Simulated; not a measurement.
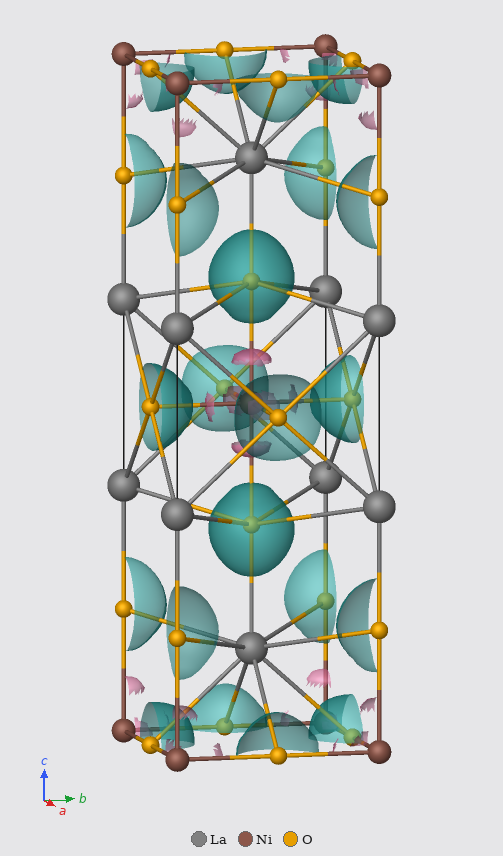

*La$_{2}$NiO$_{4}$. Bonding charge density, ρ(crystal) − Σ ρ(neutral atoms): teal surfaces at +0.1 and pink ones at −0.1 e/Å³, in the conventional cell seen slightly off an axis (the regions close to the nuclei are left out). Cores are masked to 1.0 Å (La), 0.8 Å (Ni) and 0.6 Å (O).*

Space group I4/mmm; not relaxed (largest force 0.4 eV/Å); spin-polarised. It comes out metallic at this level (no Hubbard term), which in such compounds can be an artefact. Net moment 2.0 μB in the 7-atom cell of the calculation; not all magnetic orders were tried. r2SCAN tends to overestimate the moments of metals.

The calculation used DFT r2SCAN, scalar-relativistic, plane waves, PAW.

In a PAW calculation such maps are meaningful between the atoms, not at the nuclei.

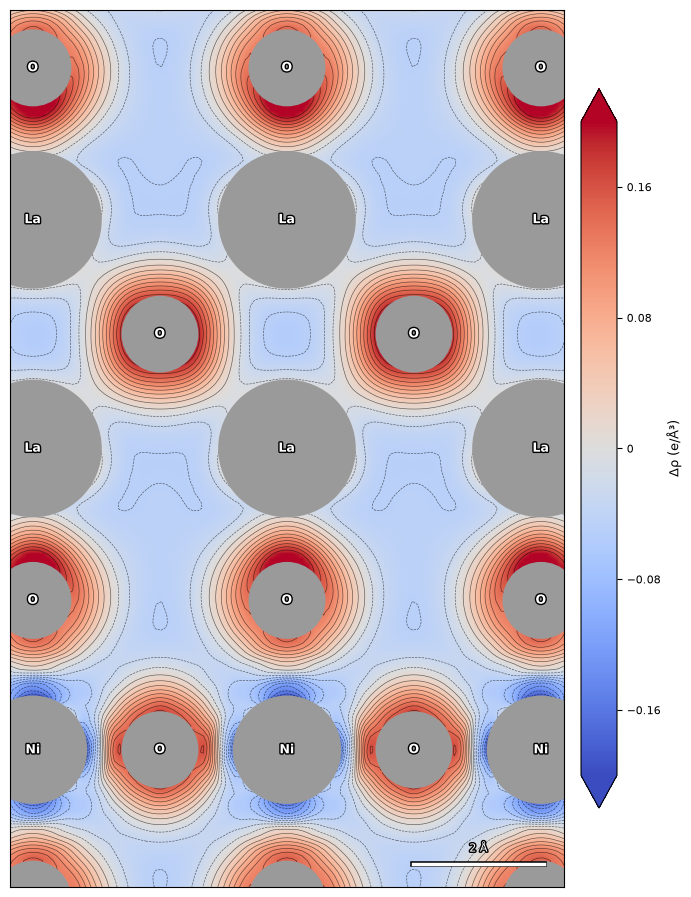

Also shown: a map on the (100) plane of the conventional cell, with grey discs over the atomic cores.

What does the deformation density say about the bonding?

Ni–O (1.94 Å): Δρ is −0.04 e/Å³ at the midpoint (close to a masked core, so read it with care). La–O (2.32 Å): Δρ is +0.04 e/Å³ at the midpoint (close to a masked core, so read it with care). La–Ni (3.25 Å): Δρ is −0.05 e/Å³ at the midpoint (this contact isn't in the plane drawn). La–La (3.49 Å): Δρ is −0.06 e/Å³ at the midpoint. Over the whole cell, outside the masked cores, the largest gain lies at the edge of the masked core of O, and the largest loss lies at the edge of the masked core of Ni. The rearranged charge, half the integral of |Δρ|, is about 0.31 e an atom. Bader charges: La +2.10, Ni +1.26 and O −1.36 e.

Run time: the run behind this (7 atoms in its input) needed 2.7 min on 2 threads of Arm Neoverse N1, with a peak memory of 0.87 GiB. The command was `dft run input.yaml --threads 2 --pin off --max-ram 4096MiB --backend cpu --events-out ev --progress --plain --runs-dir out`. The host was shared, so the time is rough. The program was a development build.
